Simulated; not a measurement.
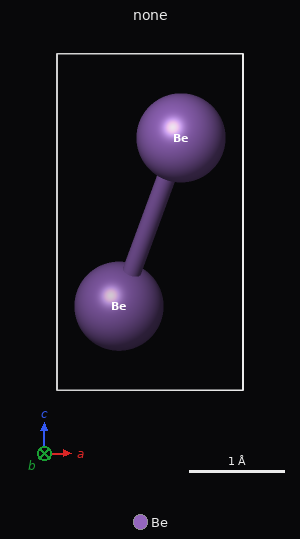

Crystalline Be (set up in P6_3/mmc), relaxed (cell and atoms) with several dispersion corrections. The picture shows the result with none. Style: ball-and-stick. Shown: the cell of the calculation, along the b axis.

Computed with an electronic-structure code: PBEsol, built-in PAW. Set-up: plane-wave cutoff 420 eV; k-point mesh 13 × 13 × 8; occupations fermi-dirac; smearing width 0.05 eV; no spin polarisation; cell and atoms relaxed; force threshold 0.01 eV/Å.

| dispersion correction | volume (Å³/atom) | a (Å) | c (Å) |
| --- | --- | --- | --- |
| none | 7.846 | 2.261 | 3.543 |
| D3(BJ)-ATM | 7.582 | 2.234 | 3.508 |
| D4 | 7.767 | 2.253 | 3.533 |
| D3(BJ) | ? | ? | ? |

### Fill in the missing row.

With D3(BJ) the volume is the smallest of the series, below D3(BJ)-ATM (7.582). The calculation gives 7.492 Å³/atom (a = 2.225 Å, c = 3.495 Å). In order of volume: D3(BJ) < D3(BJ)-ATM < D4 < none; the spread is 4.7 %.

Whether another phase lies lower wasn't checked.

Cost: 4 timed runs behind this (inputs of 2 atoms) needed 2.9 to 5.5 s of wall time each, on 2 threads of Arm Neoverse V1. Of these: PBEsol cell relaxation, 2.9 s; PBEsol+D4 cell relaxation, 5.5 s. Each time covers all that its run computed. The hosts were shared, so the times are rough. The program was a development build.
